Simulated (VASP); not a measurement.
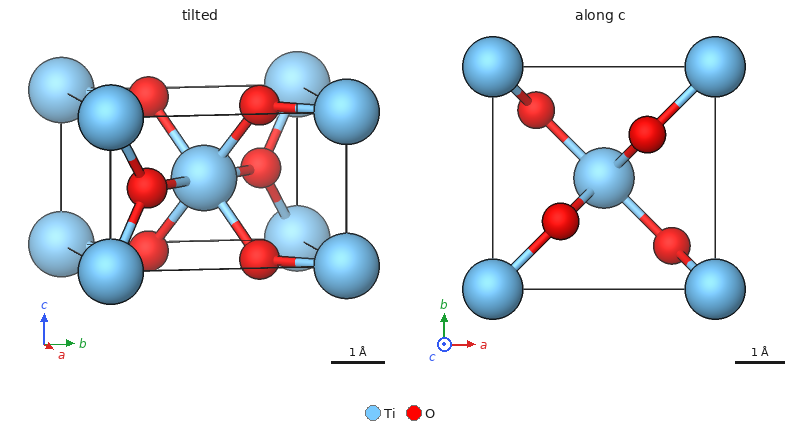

TiO2, rutile, space group P4₂/mnm (No. 136), a = 4.592 Å, b = 4.592 Å, c = 2.957 Å, α = 90.00°, β = 90.00°, γ = 90.00°. The image is a ball-and-stick drawing of a crystal, viewed slightly off an axis and along the c axis. Thin lines show the conventional unit cell, with boundary atoms drawn in all their periodic places. This one geometry was run with four functionals. The cell is a measured structure from the Crystallography Open Database.

Alike in all runs: VASP 6.6.1; cutoff 520 eV; k mesh 5 × 5 × 8 on the run's cell of 6 atoms; occupations fermi-dirac, width 0.02 eV; no spin polarisation; no spin-orbit coupling. LDA runs use LDA potentials, the others PBE ones.

```tsv
level	pressure (GPa)	gap (eV)
PBEsol	-1.0	1.84
LDA	-6.8	1.78
r2SCAN	?	?
PBE	6.1	1.87
```

### What does r2SCAN give?

Pressure 1.5 GPa; gap 2.24 eV. That is between PBEsol and PBE in pressure.

### Order the levels by the equilibrium volume that these pressures point to, smallest first.

LDA (-6.8 GPa), PBEsol (-1.0 GPa), r2SCAN (1.5 GPa), PBE (6.1 GPa). A higher pressure at one volume points to a larger equilibrium volume, as long as the bulk moduli are alike; rows a few tenths of a GPa apart can't be told apart.

Gaps are the least found on the k-mesh, which misses some points of high symmetry; where the band edges lie there, the true gap is smaller, at times by an eV.

Caveat: rows whose functional differs from that of their potentials carry a shift in pressure and volume, which can reorder them; semilocal functionals give gaps below the measured ones.

Wall times with 6 atoms in the input: LDA single point, 19 s; PBE single point, 22 s; PBEsol single point, 22 s; r2SCAN single point, 54 s. They ran on 4 MPI ranks of Intel Xeon Platinum 8488C (Sapphire Rapids). Launch command: `mpirun -np 4 vasp_std > vasp.out`. Each time covers all that its run computed. The hosts were shared with other jobs.
